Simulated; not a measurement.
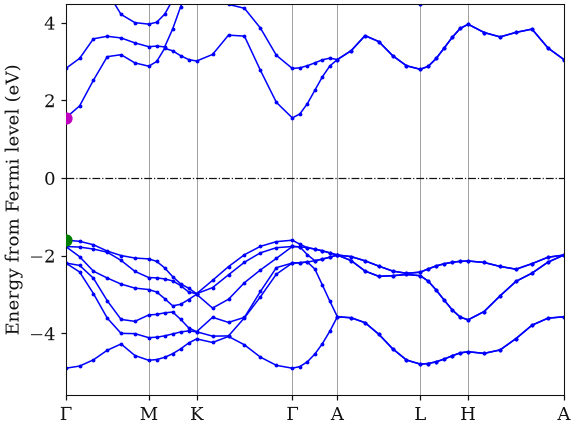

Describe the figure.

Band structure of wurtzite MgS, space group P6_3mc (No. 186), 4 atoms in the cell (a = 4.035 Å, c = 6.432 Å (hexagonal axes)). LDA, all-electron LAPW, no spin polarisation, no spin-orbit coupling, 8×8×4 k mesh, Fermi-Dirac smearing of 0.05 eV. Energies are counted from the Fermi level. The path runs straight from each named point to the next. The path has few k points, so lines between them are rough.

A wide-gap semiconductor or insulator. The gap along this path is 3.15 eV and direct: both edges lie at Γ. The top valence level at Γ is a single band, not degenerate (spin aside). The next level lies only 0.16 eV lower. The top valence band spans 1.4 eV and the lowest conduction band 2.4 eV. The direct gaps are 3.15 eV at Γ, 5.99 eV at K and 6.10 eV at H.

LDA, GGA and most meta-GGA functionals understate gaps. The usual form of MgS is rocksalt.

Timing: a run of the LDA band structure behind this (4 atoms in its input) took 13 s of wall time on 2 threads of Arm Neoverse V1, with a peak memory of 0.3 GiB. The host was shared, so the time is rough. The program was a development build.
